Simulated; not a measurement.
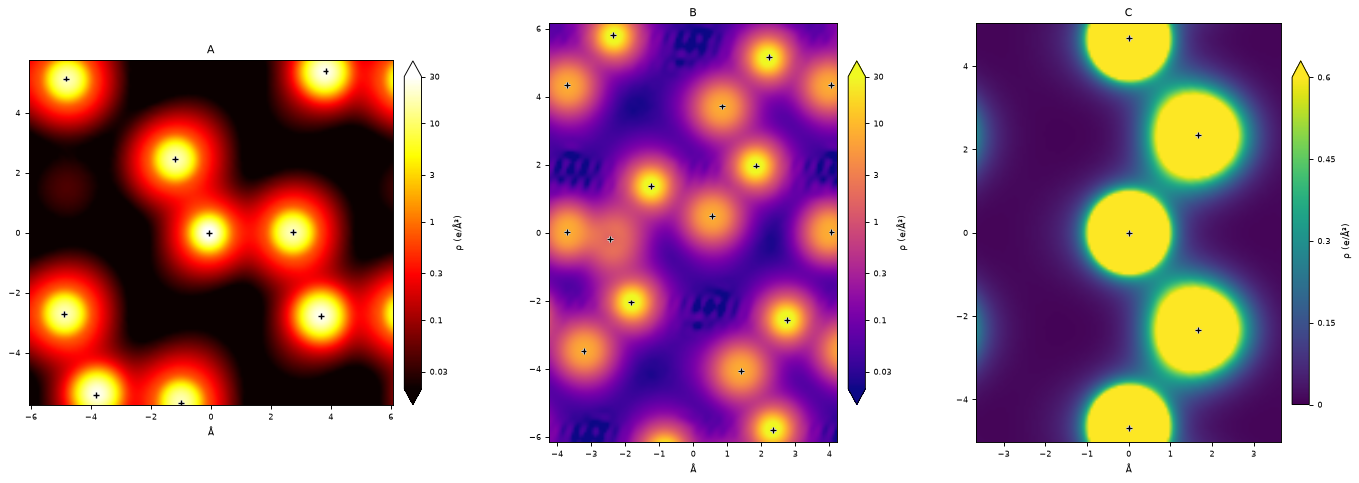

The valence charge density (pseudo) of 3 systems, each on a plane through atoms (crosses mark nuclei in the plane).

All numbers below come from DFT PBE, scalar-relativistic, plane waves, PAW.

System 1: Cd14Te16As (cell with a defect), the (100) plane of the calculation cell. Spin-polarised.

```yaml
crystal:
  lattice:
    - [-6.61737, 6.61737, -6.61737]
    - [6.61737, -6.61737, -6.61737]
    - [-6.61737, -6.61737, 6.61737]
  atoms:
    - { symbol: Cd, position: [0.01592, 0.75290, 0.25311] }
    - { symbol: Cd, position: [0.74648, 0.75392, 0.50534] }
    - { symbol: Cd, position: [0.51272, 0.51891, 0.00974] }
    - { symbol: Cd, position: [0.49926, 0.73951, 0.76475] }
    - { symbol: Cd, position: [0.25004, 0.51201, 0.25225] }
    - { symbol: Cd, position: [0.00095, 0.49066, 0.51564] }
    - { symbol: Cd, position: [0.75351, 0.25748, 0.00898] }
    - { symbol: Cd, position: [0.75994, 0.49319, 0.74493] }
    - { symbol: Cd, position: [0.49521, 0.24595, 0.24004] }
    - { symbol: Cd, position: [0.25004, 0.24750, 0.49483] }
    - { symbol: Cd, position: [0.00499, 0.00089, 0.99486] }
    - { symbol: Cd, position: [0.98719, 0.25625, 0.74698] }
    - { symbol: Cd, position: [0.74011, 0.98322, 0.23506] }
    - { symbol: Cd, position: [0.48401, 0.98696, 0.48736] }
    - { symbol: As, position: [0.24992, 0.00555, 0.75165] }
    - { symbol: Te, position: [0.02535, 0.52276, 0.77706] }
    - { symbol: Te, position: [0.75411, 0.50388, 0.00194] }
    - { symbol: Te, position: [0.50038, 0.50077, 0.25092] }
    - { symbol: Te, position: [0.24995, 0.25184, 0.75320] }
    - { symbol: Te, position: [0.25006, 0.50024, 0.50078] }
    - { symbol: Te, position: [0.99961, 0.25046, 0.00055] }
    - { symbol: Te, position: [0.75117, 0.24830, 0.25383] }
    - { symbol: Te, position: [0.49295, 0.99798, 0.75306] }
    - { symbol: Te, position: [0.49944, 0.24653, 0.49502] }
    - { symbol: Te, position: [0.25021, 0.98435, 0.97978] }
    - { symbol: Te, position: [0.00061, 0.99715, 0.24555] }
    - { symbol: Te, position: [0.74904, 0.74725, 0.75271] }
    - { symbol: Te, position: [0.74584, 0.99977, 0.49785] }
    - { symbol: Te, position: [0.47479, 0.74737, 0.00176] }
    - { symbol: Te, position: [0.25005, 0.74952, 0.22817] }
    - { symbol: Te, position: [0.00685, 0.75485, 0.50978] }
```

System 2: CdTe, the (011) plane of the conventional cell. Space group F-43m.

System 3: Zn18CO18 (cell with a defect), the (011̄) plane of the calculation cell. 

```yaml
crystal:
  lattice:
    - [-4.91923, 2.84012, -5.29327]
    - [4.91923, 2.84012, -5.29327]
    - [0.00000, -5.68024, -5.29327]
  atoms:
    - { symbol: Zn, position: [0.28067, 0.93556, 0.28754] }
    - { symbol: Zn, position: [0.57704, 0.90503, 0.98536] }
    - { symbol: Zn, position: [0.95594, 0.27432, 0.28613] }
    - { symbol: Zn, position: [0.62138, 0.60651, 0.28187] }
    - { symbol: Zn, position: [0.29215, 0.27647, 0.95187] }
    - { symbol: Zn, position: [0.95650, 0.92998, 0.60534] }
    - { symbol: Zn, position: [0.57706, 0.30998, 0.58043] }
    - { symbol: Zn, position: [0.95593, 0.61079, 0.94970] }
    - { symbol: Zn, position: [0.28064, 0.61215, 0.61094] }
    - { symbol: Zn, position: [0.89692, 0.88822, 0.22421] }
    - { symbol: Zn, position: [0.22445, 0.88607, 0.89058] }
    - { symbol: Zn, position: [0.56809, 0.21583, 0.21810] }
    - { symbol: Zn, position: [0.23170, 0.55062, 0.22601] }
    - { symbol: Zn, position: [0.91289, 0.22558, 0.90082] }
    - { symbol: Zn, position: [0.56401, 0.88628, 0.56166] }
    - { symbol: Zn, position: [0.22443, 0.21517, 0.56145] }
    - { symbol: Zn, position: [0.56806, 0.54270, 0.89123] }
    - { symbol: Zn, position: [0.89688, 0.54883, 0.56357] }
    - { symbol: O, position: [0.10678, 0.08997, 0.43083] }
    - { symbol: O, position: [0.42904, 0.08934, 0.11090] }
    - { symbol: O, position: [0.76954, 0.42500, 0.43509] }
    - { symbol: O, position: [0.43926, 0.75685, 0.43227] }
    - { symbol: O, position: [0.10410, 0.42591, 0.10127] }
    - { symbol: O, position: [0.64332, 0.10922, 0.78468] }
    - { symbol: O, position: [0.42904, 0.43552, 0.76470] }
    - { symbol: O, position: [0.76955, 0.75974, 0.10039] }
    - { symbol: O, position: [0.10677, 0.75550, 0.76533] }
    - { symbol: O, position: [0.15876, 0.81229, 0.15409] }
    - { symbol: O, position: [0.48573, 0.80185, 0.82090] }
    - { symbol: O, position: [0.82992, 0.15021, 0.16228] }
    - { symbol: O, position: [0.49482, 0.47973, 0.15512] }
    - { symbol: O, position: [0.17718, 0.14829, 0.82369] }
    - { symbol: O, position: [0.82389, 0.80745, 0.48283] }
    - { symbol: O, position: [0.48574, 0.14554, 0.47724] }
    - { symbol: O, position: [0.82989, 0.48702, 0.82558] }
    - { symbol: O, position: [0.15875, 0.47870, 0.48769] }
    - { symbol: C, position: [0.81204, 0.08998, 0.76522] }
```

> Match each panel to its system.

Panel A is system 1, Cd14Te16As: the plane holds Cd, As and Te. Te–As (2.70 Å): ρ at the midpoint is about 0.43 e/Å³. Panel B is system 3, Zn18CO18: the plane holds Zn, O and C. C–O (1.27 Å): the density is about 2.9 e/Å³ at the midpoint. Panel C is system 2, CdTe: the plane holds Cd and Te. Cd–Te (2.87 Å): the density is about 0.32 e/Å³ at the midpoint.

Wall time of the runs: PBE cell relaxation (2 atoms), 11 s on 2 threads; PBE relaxation (2 runs, 31 to 37 atoms), 3 to 3.6 min each on 4 to 8 threads. They ran on AMD EPYC 7R43 (Zen 3) or Intel Xeon 6975P-C (Granite Rapids). Launch command of the longest: `dft run input.yaml --threads 4 --pin off --max-ram 10240MiB --backend cpu --events-out ev --progress --plain --runs-dir out`. This isn't a like-for-like benchmark. The hosts were shared with other jobs. The program was a development build.
